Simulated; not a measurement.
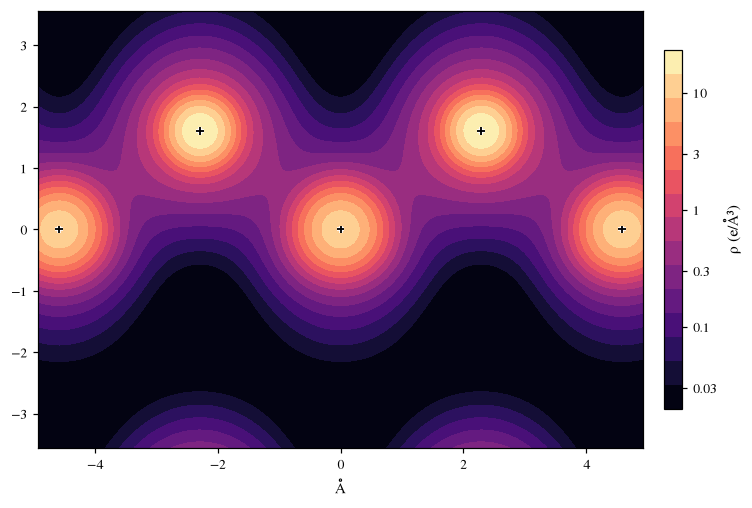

The valence electron density on a plane through atoms (crosses mark nuclei in the plane).

All numbers below come from an electronic-structure code, DFT PBE, scalar-relativistic, plane waves, PAW.

Candidates:
A. InSb, a = 4.58 Å, b = 4.58 Å, c = 6.41 Å, α = 90.00°, β = 90.00°, γ = 90.00°. Space group I-4m2; changed on purpose from its base cell (strain -0.0100 x Voigt [0, 0, 1, 0, 0, 0], atoms carried along); computed pressure about 4 GPa in this cell.
B. AlRu (interface cell), a = 4.25 Å, b = 5.20 Å, c = 15.11 Å, α = 90.00°, β = 90.00°, γ = 90.00°. Computed pressure about −2 GPa in this cell; computed without spin polarisation.
C. Al (slab), a = 17.15 Å, b = 2.86 Å, c = 20.08 Å, α = 90.00°, β = 90.00°, γ = 90.00°. Computed without spin polarisation.

### Which system is this?

Candidate A: InSb on the (010) plane of the conventional cell, which holds In and Sb. In–Sb (2.80 Å): ρ is about 0.37 e/Å³ halfway.

Time and hardware: 3 timed runs behind this (inputs of 2 to 27 atoms) took 21 s to 4.8 min of wall time each, on 1 to 4 threads of Arm Neoverse V2 or Intel Xeon Platinum 8488C (Sapphire Rapids). The hosts were shared, so the times are rough. The program was a development build.
